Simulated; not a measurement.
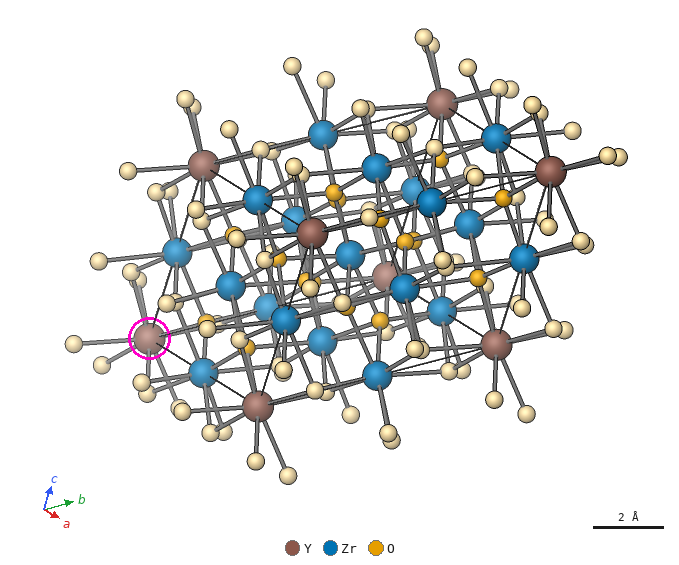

Ball-and-stick drawing of the structure, looking slightly off an axis. The edges of the simulation cell are marked. Atoms outside the box are added where they are bonded to one inside, in fainter colours.

Size of the cell: a = 7.23 Å, b = 7.23 Å, c = 7.23 Å, α = 60.00°, β = 60.00°, γ = 60.00°.

Contacts drawn as bonds: O–Y up to 3.33 Å, O–Zr up to 2.64 Å (cut-off distances).

The composition is YZr7O16.

Give the coordination environment of Zr.

Each Zr has eight O in a distorted cubic arrangement at about 2.0 to 2.5 Å. Some metal-metal contacts may not be counted.

Give the element and the coordination of the marked atom.

It is the only yttrium atom in the cell, bonded to eight O in a distorted cubic arrangement at about 2.3 Å.

What kind of network do the bonds form?

The bonds build a three-dimensional framework.

The cell started as a structure listed in the Materials Project, repeated into a supercell with a point defect put in. The atoms were relaxed in a fixed cell with the program, DFT PBE, scalar-relativistic, plane waves, PAW.

The PBE relaxation behind this (24 atoms in its input) took 3.2 min on 4 threads of Intel Xeon Platinum 8259CL (Skylake/Cascade Lake), with a peak memory of 1.4 GiB. The host was shared, so the time is rough. The program was a development build.
